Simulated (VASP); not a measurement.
## SiO$_{2}$: optical-spectrum calculation (part 3 of 4)

Continued. System: SiO$_{2}$ (P3₂21, 9 atoms in the cell). Method: Kohn-Sham DFT of a periodic cell, r2SCAN, VASP PAW PBE potentials, recommended, no spin polarisation (VASP 6.6.1); cutoff 520 eV, 6×6×5 k-mesh, Gaussian smearing of 0.1 eV. The structure derives from a Materials Project entry.

Geometry of the input (Å; fractional positions):
```
4.9166  0.0000  0.0000
-2.4583  4.2579  0.0000
0.0000  0.0000  5.4316
Si 0.4688  0.0000  0.6667
Si 0.0000  0.4688  0.3333
Si 0.5312  0.5312  0.0000
O  0.7314  0.1445  0.4522
O  0.8555  0.5869  0.1188
O  0.4131  0.2686  0.7855
O  0.1445  0.7314  0.5478
O  0.5869  0.8555  0.8812
O  0.2686  0.4131  0.2145
```

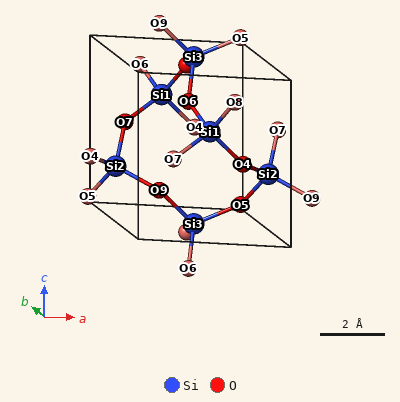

*The input geometry (ball-and-stick view of the cell of the calculation, seen slightly off an axis; neighbours outside the cell are drawn fainter; atoms are numbered from 1 in the order of the input).*

Parts of OUTCAR, continued:
```
    27.19966     0.34838     0.34838     0.33145    -0.00000    -0.00000    -0.00000
    27.70335     0.39407     0.39407     0.38017    -0.00000    -0.00000    -0.00000
    28.20705     0.43268     0.43268     0.42658    -0.00000    -0.00000     0.00000
    28.71075     0.47479     0.47479     0.45867    -0.00000    -0.00000    -0.00000
    29.21444     0.50978     0.50978     0.49502    -0.00000    -0.00000     0.00000
    29.71814     0.54014     0.54014     0.52029    -0.00000    -0.00000     0.00000
    30.22184     0.56635     0.56635     0.55283    -0.00000    -0.00000    -0.00000
    30.72554     0.59009     0.59009     0.58149    -0.00000    -0.00000     0.00000
    31.22923     0.61382     0.61382     0.60759    -0.00000    -0.00000     0.00000
    31.73293     0.62912     0.62912     0.61593    -0.00000    -0.00000     0.00000
    32.23663     0.63807     0.63807     0.62750    -0.00000    -0.00000    -0.00000
    32.74033     0.64951     0.64951     0.63363    -0.00000    -0.00000     0.00000
    33.24402     0.65663     0.65663     0.65031    -0.00000    -0.00000     0.00000
    33.74772     0.66656     0.66656     0.65824    -0.00000    -0.00000     0.00000
    34.25142     0.68903     0.68903     0.68069    -0.00000    -0.00000    -0.00000
    34.75511     0.69870     0.69870     0.69114    -0.00000    -0.00000    -0.00000
    35.25881     0.70247     0.70247     0.69928    -0.00000    -0.00000     0.00000
    35.76251     0.71487     0.71487     0.71908    -0.00000    -0.00000    -0.00000
    36.26621     0.72745     0.72745     0.73191    -0.00000    -0.00000     0.00000
    36.76990     0.73441     0.73441     0.71798    -0.00000    -0.00000     0.00000
    37.27360     0.74480     0.74480     0.73058    -0.00000    -0.00000     0.00000
    37.77730     0.75167     0.75167     0.73776    -0.00000    -0.00000     0.00000
    38.28100     0.75919     0.75919     0.74747    -0.00000    -0.00000     0.00000
    38.78469     0.76067     0.76067     0.75114    -0.00000    -0.00000     0.00000
    39.28839     0.76688     0.76688     0.75980    -0.00000    -0.00000     0.00000
    39.79209     0.77720     0.77720     0.77069    -0.00000    -0.00000     0.00000
    40.29579     0.78575     0.78575     0.77899    -0.00000    -0.00000     0.00000
    40.79948     0.79367     0.79367     0.78679    -0.00000    -0.00000     0.00000
    41.30318     0.80074     0.80074     0.79427    -0.00000    -0.00000     0.00000
    41.80688     0.80719     0.80719     0.80101    -0.00000    -0.00000     0.00000
    42.31057     0.81321     0.81321     0.80727    -0.00000    -0.00000     0.00000
    42.81427     0.81884     0.81884     0.81312    -0.00000    -0.00000     0.00000
    43.31797     0.82416     0.82416     0.81864    -0.00000    -0.00000     0.00000
    43.82167     0.82920     0.82920     0.82387    -0.00000    -0.00000     0.00000
    44.32536     0.83399     0.83399     0.82883    -0.00000    -0.00000     0.00000
    44.82906     0.83854     0.83854     0.83354    -0.00000    -0.00000     0.00000
    45.33276     0.84289     0.84289     0.83804    -0.00000    -0.00000     0.00000
    45.83646     0.84704     0.84704     0.84233    -0.00000    -0.00000     0.00000
    46.34015     0.85101     0.85101     0.84644    -0.00000    -0.00000     0.00000
    46.84385     0.85481     0.85481     0.85037    -0.00000    -0.00000     0.00000
    47.34755     0.85845     0.85845     0.85414    -0.00000    -0.00000     0.00000
    47.85125     0.86195     0.86195     0.85775    -0.00000    -0.00000     0.00000
    48.35494     0.86530     0.86530     0.86122    -0.00000    -0.00000     0.00000
    48.85864     0.86853     0.86853     0.86455    -0.00000    -0.00000     0.00000
    49.36234     0.87163     0.87163     0.86775    -0.00000    -0.00000     0.00000
    49.86603     0.87462     0.87462     0.87084    -0.00000    -0.00000     0.00000

  frequency dependent IMAGINARY DIELECTRIC FUNCTION (independent particle, no local field effects) current-current
     E(ev)      X         Y         Z        XY        YZ        ZX
  --------------------------------------------------------------------------------------------------------------
     0.00000     4.86423     4.86423     4.96722     0.00000    -0.00000    -0.00000
     0.50370     0.48785     0.48785     0.49818     0.00000    -0.00000    -0.00000
     1.00739     0.24611     0.24611     0.25133     0.00000    -0.00000    -0.00000
     1.51109     0.16655     0.16655     0.17009     0.00000    -0.00000    -0.00000
     2.01479     0.12761     0.12761     0.13033     0.00000    -0.00000    -0.00000
     2.51849     0.10499     0.10499     0.10724     0.00000    -0.00000    -0.00000
     3.02218     0.09063     0.09063     0.09259     0.00000    -0.00000    -0.00000
     3.52588     0.08111     0.08111     0.08288     0.00000    -0.00000    -0.00000
     4.02958     0.07476     0.07476     0.07641     0.00000    -0.00000    -0.00000
     4.53328     0.07072     0.07072     0.07231     0.00000    -0.00000    -0.00000
     5.03697     0.06856     0.06856     0.07015     0.00000    -0.00000    -0.00000
     5.54067     0.06816     0.06816     0.06979     0.00000    -0.00000    -0.00000
     6.04437     0.06968     0.06968     0.07141     0.00000    -0.00000    -0.00000
     6.54807     0.07386     0.07386     0.07571     0.00000    -0.00000    -0.00000
     7.05176     0.08384     0.08384     0.08478     0.00000    -0.00000    -0.00000
     7.55546     0.10977     0.10977     0.10815     0.00000    -0.00000    -0.00000
     8.05916     0.25909     0.25909     0.25863     0.00000     0.00000    -0.00000
     8.56285     0.62199     0.62199     0.76841     0.00000     0.00000     0.00000
     9.06655     0.70491     0.70491     0.66042     0.00000     0.00000     0.00000
     9.57025     1.12124     1.12124     1.37747     0.00000     0.00000     0.00000
    10.07395     1.68499     1.68499     2.31205     0.00000     0.00000     0.00000
    10.57764     2.47564     2.47564     3.01498     0.00000    -0.00000    -0.00000
    11.08134     3.22214     3.22214     2.39024     0.00000    -0.00000    -0.00000
    11.58504     2.95293     2.95293     2.58676     0.00000    -0.00000    -0.00000
    12.08874     2.46029     2.46029     2.27116     0.00000    -0.00000    -0.00000
    12.59243     2.23467     2.23467     2.69938     0.00000     0.00000    -0.00000
    13.09613     2.35814     2.35814     2.15495     0.00000     0.00000    -0.00000
    13.59983     2.12550     2.12550     2.24357     0.00000     0.00000     0.00000
    14.10352     2.10818     2.10818     1.93363     0.00000     0.00000     0.00000
    14.60722     2.08488     2.08488     1.95887     0.00000     0.00000     0.00000
    15.11092     2.19882     2.19882     2.12585     0.00000     0.00000     0.00000
    15.61462     2.41394     2.41394     2.37806     0.00000     0.00000    -0.00000
    16.11831     2.42252     2.42252     2.39393     0.00000     0.00000    -0.00000
    16.62201     2.30222     2.30222     3.19884     0.00000     0.00000    -0.00000
    17.12571     2.24569     2.24569     2.44902     0.00000    -0.00000    -0.00000
    17.62941     2.14202     2.14202     2.07983     0.00000    -0.00000    -0.00000
    18.13310     1.99176     1.99176     1.79627     0.00000     0.00000     0.00000
    18.63680     1.93165     1.93165     1.78802     0.00000    -0.00000     0.00000
    19.14050     1.77520     1.77520     1.60468     0.00000    -0.00000     0.00000
    19.64420     1.54638     1.54638     1.62569     0.00000     0.00000     0.00000
    20.14789     1.30773     1.30773     1.35303     0.00000    -0.00000     0.00000
    20.65159     1.08366     1.08366     1.40482     0.00000     0.00000     0.00000
    21.15529     1.02641     1.02641     1.29708     0.00000     0.00000     0.00000
    21.65898     0.90482     0.90482     1.11865     0.00000    -0.00000     0.00000
    22.16268     0.69694     0.69694     0.60415     0.00000    -0.00000     0.00000
    22.66638     0.45905     0.45905     0.49426     0.00000    -0.00000    -0.00000
    23.17008     0.39397     0.39397     0.39805     0.00000    -0.00000    -0.00000
    23.67377     0.31625     0.31625     0.30127     0.00000    -0.00000    -0.00000
    24.17747     0.21971     0.21971     0.25192     0.00000    -0.00000    -0.00000
    24.68117     0.17872     0.17872     0.18872     0.00000     0.00000    -0.00000
    25.18487     0.19833     0.19833     0.17901     0.00000     0.00000     0.00000
    25.68856     0.14199     0.14199     0.15154     0.00000     0.00000     0.00000
    26.19226     0.08488     0.08488     0.06634     0.00000     0.00000     0.00000
    26.69596     0.05749     0.05749     0.03748     0.00000     0.00000     0.00000
    27.19966     0.03803     0.03803     0.02977     0.00000     0.00000     0.00000
    27.70335     0.03457     0.03457     0.02582     0.00000     0.00000    -0.00000
    28.20705     0.02272     0.02272     0.02672     0.00000     0.00000     0.00000
    28.71075     0.01648     0.01648     0.01827     0.00000     0.00000     0.00000
    29.21444     0.01670     0.01670     0.02364     0.00000     0.00000    -0.00000
    29.71814     0.01881     0.01881     0.01813     0.00000    -0.00000     0.00000
    30.22184     0.01979     0.01979     0.01606     0.00000     0.00000     0.00000
    30.72554     0.02117     0.02117     0.01855     0.00000    -0.00000     0.00000
    31.22923     0.02416     0.02416     0.02894     0.00000     0.00000     0.00000
    31.73293     0.03035     0.03035     0.03653     0.00000     0.00000    -0.00000
    32.23663     0.03559     0.03559     0.03918     0.00000     0.00000     0.00000
    32.74033     0.03295     0.03295     0.02608     0.00000    -0.00000    -0.00000
    33.24402     0.02498     0.02498     0.02156     0.00000    -0.00000    -0.00000
    33.74772     0.02054     0.02054     0.01999     0.00000    -0.00000     0.00000
    34.25142     0.01968     0.01968     0.01975     0.00000     0.00000     0.00000
    34.75511     0.02304     0.02304     0.02134     0.00000    -0.00000    -0.00000
    35.25881     0.02021     0.02021     0.01505     0.00000     0.00000    -0.00000
    35.76251     0.01351     0.01351     0.01663     0.00000     0.00000    -0.00000
    36.26621     0.01347     0.01347     0.02272     0.00000     0.00000    -0.00000
    36.76990     0.01328     0.01328     0.02980     0.00000     0.00000    -0.00000
    37.27360     0.01455     0.01455     0.01891     0.00000    -0.00000    -0.00000
    37.77730     0.01292     0.01292     0.01287     0.00000     0.00000    -0.00000
    38.28100     0.01351     0.01351     0.01113     0.00000     0.00000    -0.00000
    38.78469     0.01225     0.01225     0.01095     0.00000    -0.00000     0.00000
    39.28839     0.00502     0.00502     0.00500     0.00000    -0.00000     0.00000
    39.79209     0.00204     0.00204     0.00247     0.00000     0.00000     0.00000
    40.29579     0.00094     0.00094     0.00124     0.00000     0.00000     0.00000
    40.79948     0.00051     0.00051     0.00063     0.00000     0.00000     0.00000
    41.30318     0.00040     0.00040     0.00041     0.00000     0.00000     0.00000
    41.80688     0.00031     0.00031     0.00033     0.00000     0.00000     0.00000
    42.31057     0.00027     0.00027     0.00029     0.00000     0.00000     0.00000
    42.81427     0.00024     0.00024     0.00025     0.00000     0.00000     0.00000
    43.31797     0.00022     0.00022     0.00023     0.00000     0.00000     0.00000
    43.82167     0.00019     0.00019     0.00021     0.00000     0.00000     0.00000
    44.32536     0.00018     0.00018     0.00019     0.00000     0.00000     0.00000
    44.82906     0.00016     0.00016     0.00017     0.00000     0.00000     0.00000
    45.33276     0.00015     0.00015     0.00016     0.00000     0.00000     0.00000
    45.83646     0.00014     0.00014     0.00015     0.00000     0.00000     0.00000
    46.34015     0.00013     0.00013     0.00013     0.00000     0.00000     0.00000
    46.84385     0.00012     0.00012     0.00012     0.00000     0.00000     0.00000
    47.34755     0.00011     0.00011     0.00012     0.00000     0.00000     0.00000
    47.85125     0.00010     0.00010     0.00011     0.00000     0.00000     0.00000
    48.35494     0.00010     0.00010     0.00010     0.00000     0.00000     0.00000
    48.85864     0.00009     0.00009     0.00009     0.00000     0.00000     0.00000
    49.36234     0.00008     0.00008     0.00009     0.00000     0.00000     0.00000
    49.86603     0.00008     0.00008     0.00008     0.00000     0.00000     0.00000

  frequency dependent      REAL DIELECTRIC FUNCTION (independent particle, no local field effects) current-current
     E(ev)        X           Y           Z          XY          YZ          ZX
  --------------------------------------------------------------------------------------------------------------
     0.00000     2.22475     2.22475     2.25068     0.00000     0.00000     0.00000
     0.50370     2.22654     2.22654     2.25251     0.00000     0.00000     0.00000
     1.00739     2.23201     2.23201     2.25811     0.00000     0.00000     0.00000
     1.51109     2.24126     2.24126     2.26759     0.00000     0.00000     0.00000
     2.01479     2.25452     2.25452     2.28116     0.00000     0.00000     0.00000
     2.51849     2.27209     2.27209     2.29916     0.00000     0.00000     0.00000
     3.02218     2.29442     2.29442     2.32206     0.00000     0.00000     0.00000
     3.52588     2.32215     2.32215     2.35049     0.00000     0.00000     0.00000
     4.02958     2.35610     2.35610     2.38533     0.00000     0.00000     0.00000
     4.53328     2.39745     2.39745     2.42781     0.00000     0.00000     0.00000
     5.03697     2.44783     2.44783     2.47962     0.00000     0.00000     0.00000
     5.54067     2.50965     2.50965     2.54327     0.00000     0.00000     0.00000
     6.04437     2.58660     2.58660     2.62259     0.00000     0.00000     0.00000
     6.54807     2.68490     2.68490     2.72395     0.00000     0.00000     0.00000
     7.05176     2.81618     2.81618     2.85955     0.00000     0.00000     0.00000
     7.55546     3.00205     3.00205     3.05466     0.00000     0.00000     0.00000
     8.05916     3.28031     3.28031     3.34435     0.00000     0.00000     0.00000
     8.56285     3.52232     3.52232     3.60543     0.00000     0.00000     0.00000
     9.06655     3.42099     3.42099     3.65384     0.00000    -0.00000     0.00000
     9.57025     3.85017     3.85017     4.02758     0.00000    -0.00000    -0.00000
    10.07395     3.80848     3.80848     4.10047     0.00000    -0.00000    -0.00000
    10.57764     3.66512     3.66512     2.91133     0.00000    -0.00000    -0.00000
    11.08134     2.86589     2.86589     2.15292     0.00000     0.00000     0.00000
    11.58504     1.98757     1.98757     2.34381     0.00000     0.00000    -0.00000
    12.08874     1.63414     1.63414     1.90624     0.00000     0.00000    -0.00000
    12.59243     1.80354     1.80354     1.93589     0.00000     0.00000     0.00000
    13.09613     1.50152     1.50152     1.46177     0.00000     0.00000     0.00000
    13.59983     1.34423     1.34423     1.62023     0.00000     0.00000     0.00000
    14.10352     1.46730     1.46730     1.17253     0.00000     0.00000     0.00000
    14.60722     1.23157     1.23157     1.46450     0.00000    -0.00000    -0.00000
    15.11092     1.46928     1.46928     1.73535     0.00000     0.00000    -0.00000
    15.61462     0.95594     0.95594     1.26475    -0.00000    -0.00000     0.00000
    16.11831     0.96841     0.96841     1.44927     0.00000    -0.00000    -0.00000
    16.62201     0.61983     0.61983     0.90266    -0.00000    -0.00000     0.00000
    17.12571     0.45762     0.45762    -0.30611    -0.00000    -0.00000     0.00000
    17.62941     0.37672     0.37672     0.11143    -0.00000    -0.00000     0.00000
    18.13310     0.21882     0.21882     0.04321    -0.00000    -0.00000     0.00000
    18.63680     0.00068     0.00068    -0.06929    -0.00000    -0.00000     0.00000
    19.14050    -0.18031    -0.18031    -0.05099    -0.00000    -0.00000    -0.00000
    19.64420    -0.30242    -0.30242     0.03777    -0.00000    -0.00000     0.00000
    20.14789    -0.32759    -0.32759    -0.11023    -0.00000    -0.00000    -0.00000
    20.65159    -0.30403    -0.30403    -0.18733    -0.00000     0.00000     0.00000
    21.15529    -0.31923    -0.31923    -0.31831    -0.00000     0.00000    -0.00000
    21.65898    -0.35093    -0.35093    -0.62012    -0.00000    -0.00000    -0.00000
    22.16268    -0.39641    -0.39641    -0.54505    -0.00000     0.00000    -0.00000
    22.66638    -0.27241    -0.27241    -0.30348    -0.00000     0.00000    -0.00000
    23.17008    -0.15248    -0.15248    -0.23821    -0.00000    -0.00000    -0.00000
    23.67377    -0.09251    -0.09251    -0.17254    -0.00000     0.00000     0.00000
    24.17747     0.01899     0.01899    -0.03626    -0.00000     0.00000     0.00000
    24.68117     0.09497     0.09497     0.04350    -0.00000     0.00000     0.00000
    25.18487     0.13637     0.13637     0.12207    -0.00000     0.00000     0.00000
    25.68856     0.17379     0.17379     0.11851    -0.00000     0.00000     0.00000
    26.19226     0.22921     0.22921     0.17760    -0.00000    -0.00000    -0.00000
    26.69596     0.28665     0.28665     0.26782    -0.00000    -0.00000    -0.00000
    27.19966     0.34813     0.34813     0.33126    -0.00000    -0.00000    -0.00000
    27.70335     0.39383     0.39383     0.38000    -0.00000    -0.00000    -0.00000
    28.20705     0.43254     0.43254     0.42639    -0.00000    -0.00000    -0.00000
    28.71075     0.47469     0.47469     0.45856    -0.00000    -0.00000    -0.00000
    29.21444     0.50968     0.50968     0.49486    -0.00000    -0.00000    -0.00000
    29.71814     0.54002     0.54002     0.52018    -0.00000    -0.00000     0.00000
    30.22184     0.56623     0.56623     0.55273    -0.00000    -0.00000    -0.00000
    30.72554     0.58996     0.58996     0.58138    -0.00000    -0.00000    -0.00000
    31.22923     0.61367     0.61367     0.60741    -0.00000    -0.00000    -0.00000
    31.73293     0.62893     0.62893     0.61569    -0.00000    -0.00000    -0.00000
    32.23663     0.63784     0.63784     0.62725    -0.00000    -0.00000    -0.00000
    32.74033     0.64930     0.64930     0.63348    -0.00000    -0.00000    -0.00000
    33.24402     0.65649     0.65649     0.65019    -0.00000    -0.00000     0.00000
    33.74772     0.66644     0.66644     0.65813    -0.00000     0.00000     0.00000
    34.25142     0.68891     0.68891     0.68057    -0.00000     0.00000    -0.00000
    34.75511     0.69857     0.69857     0.69102    -0.00000     0.00000    -0.00000
    35.25881     0.70236     0.70236     0.69920    -0.00000    -0.00000    -0.00000
    35.76251     0.71480     0.71480     0.71899    -0.00000    -0.00000    -0.00000
    36.26621     0.72738     0.72738     0.73178    -0.00000    -0.00000    -0.00000
    36.76990     0.73434     0.73434     0.71782    -0.00000    -0.00000    -0.00000
    37.27360     0.74472     0.74472     0.73048    -0.00000    -0.00000    -0.00000
    37.77730     0.75161     0.75161     0.73770    -0.00000    -0.00000     0.00000
    38.28100     0.75912     0.75912     0.74742    -0.00000    -0.00000     0.00000
    38.78469     0.76060     0.76060     0.75108    -0.00000    -0.00000    -0.00000
    39.28839     0.76686     0.76686     0.75978    -0.00000    -0.00000    -0.00000
    39.79209     0.77720     0.77720     0.77068    -0.00000    -0.00000    -0.00000
    40.29579     0.78575     0.78575     0.77899    -0.00000    -0.00000    -0.00000
    40.79948     0.79367     0.79367     0.78679    -0.00000    -0.00000    -0.00000
    41.30318     0.80074     0.80074     0.79427    -0.00000    -0.00000    -0.00000
    41.80688     0.80720     0.80720     0.80102    -0.00000    -0.00000    -0.00000
    42.31057     0.81321     0.81321     0.80727    -0.00000    -0.00000    -0.00000
```

The VASP run behind this (9 atoms in its input) took 8.3 min of wall time on one MPI rank of Intel Xeon Platinum 8488C (Sapphire Rapids). The host was shared, so the time is rough.
